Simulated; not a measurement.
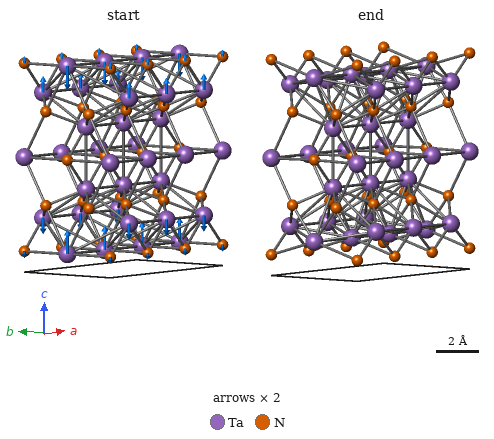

The structure of a slab of composition TaN (cut from the P6/mmm phase) before (left) and after (right) a relaxation, at one scale. The blue arrows give the displacements, 2 times their true length.

The picture is a ball-and-stick view of the 3 × 1 repeat of the cell, outlined in the plane, without the vacuum, seen from a free direction.

Case: (1 0 0) slab, atoms relaxed. The slab is the (1 0 0) face of TaN.

All numbers below come from an electronic-structure code, DFT PBEsol, scalar-relativistic, plane waves, PAW. Set-up: plane-wave cutoff 420 eV; k-point mesh 12 × 7 × 1; occupations gaussian; smearing width 0.1 eV; no spin polarisation; dipole correction; atoms relaxed in a fixed cell; force threshold 0.02 eV/Å; at most 60 steps.

**Summarise the run.**

The run was cut off at its time limit before the relaxation converged, so the last structure is only a point on the way. The atom that moves furthest relative to the layer's centre is a Ta atom (0.59 Å along the normal (+c)). Largest moves by element: Ta 0.59 Å, N 0.17 Å. The lattice vectors keep their values. Some distances before and after: N–Ta 2.603 → 2.143 Å, Ta–Ta 3.337 → 2.888 Å, Ta–Ta 3.337 → 3.739 Å, Ta–Ta 3.337 → 3.658 Å. Bond angles that change, for instance: Ta–N–Ta 180.0° → 147.6°, Ta–N–Ta 90.0° → 79.4°, Ta–N–Ta 90.0° → 99.9°. After 9 accepted moves (11 points after the start) the energy has fallen by 1.989 eV per cell of the calculation. Largest force component: 2.1 eV/Å at the start, 0.26 eV/Å at the end. The line search rejected the trial steps at points 8, 10 of the run, counted from 0.

Cost: the PBEsol relaxation behind this (14 atoms in its input) was stopped at its time limit after 46 min of wall time on one thread of Intel Xeon at 2.5 GHz (Skylake/Cascade Lake), with a peak memory of 0.87 GiB. The command was `dft run input.yaml --threads 1 --pin off --max-ram 2560MiB --backend cpu --events-out ev --progress --plain --runs-dir out`. The host was shared, and the program was a development build.
